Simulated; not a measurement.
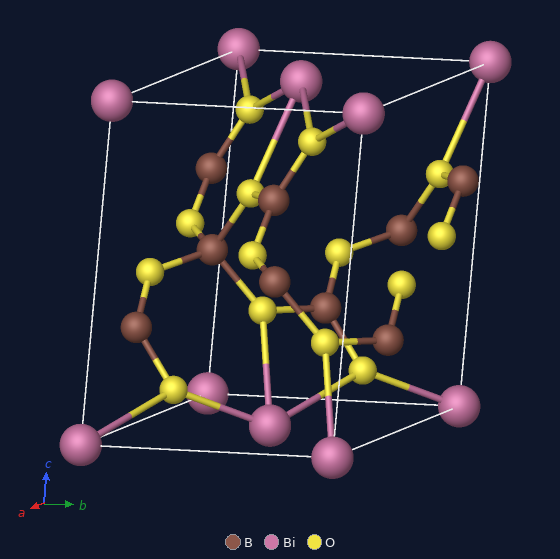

Ball-and-stick drawing of the structure, looking slightly off an axis. The edges of the conventional unit cell are marked. Cell: a = 7.11 Å, b = 4.99 Å, c = 6.50 Å, α = 90.00°, β = 105.62°, γ = 90.00°.

Where the cell comes from: a structure as deposited in the Crystallography Open Database, scaled to 99.7 % of the listed volume. No relaxation was applied. It was the input of a calculation with the program.

What is this?

The material is BiB₃O₆. Its lattice is base-centred monoclinic, its space group C2 (No. 5). Counting shared atoms by their share gives 2 Bi, 6 B, 12 O, or 20 atoms. The Bi atoms are each bonded to six O at about 2.1 to 2.6 Å. B takes two kinds of site: 2b with four O in a tetrahedral arrangement at about 1.4 to 1.5 Å; 4c with three O in a distorted trigonal planar arrangement at about 1.3 to 1.4 Å. O takes three kinds of site: 4c with two B in a bent arrangement at about 1.3 to 1.4 Å; 4c with two Bi and one B (about 2.1 to 2.6 Å to Bi, 1.4 Å to B); 4c with two B and one Bi (about 1.4 to 1.5 Å to B, 2.4 Å to Bi). The bonds build a three-dimensional framework.

All computed values are from DFT, PAW plane waves, PBE. Settings: a 420 eV plane-wave basis, k-points about 0.26 Å⁻¹ apart, Fermi-Dirac smearing of 0.037 eV, no spin polarisation.

Is the electronic structure metallic or gapped?

An insulator at this level, with a gap of 4.06 eV on the k-mesh.

What net charge does each kind of atom have (Bader)?

Bi +2.00 e; B +2.35 to +2.39 e; O -1.59 to -1.42 e.

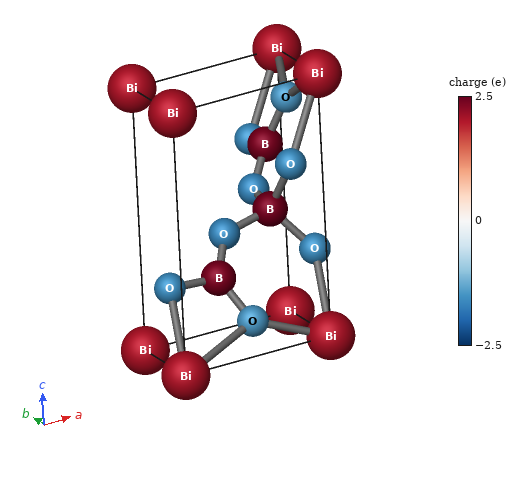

The atoms coloured by those charges. The run's cell of 10 atoms is drawn, so axes and origin can differ from the first picture.

Does this geometry sit at a stationary point of the energy?

No. The largest force is 1.03 eV/Å, on Bi. The pressure is 7.1 GPa, so the cell would expand.

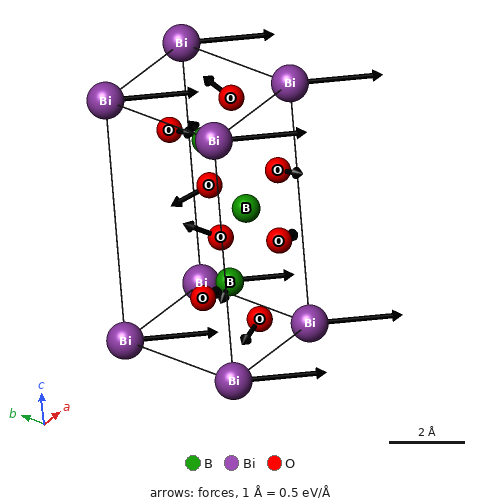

The forces as arrows. The run's cell of 10 atoms is drawn, so axes and origin can differ from the first picture.

Timing: the run behind this (10 atoms in its input) took 2.1 min (wall time) on one thread (processor not recorded). The program was a development build.
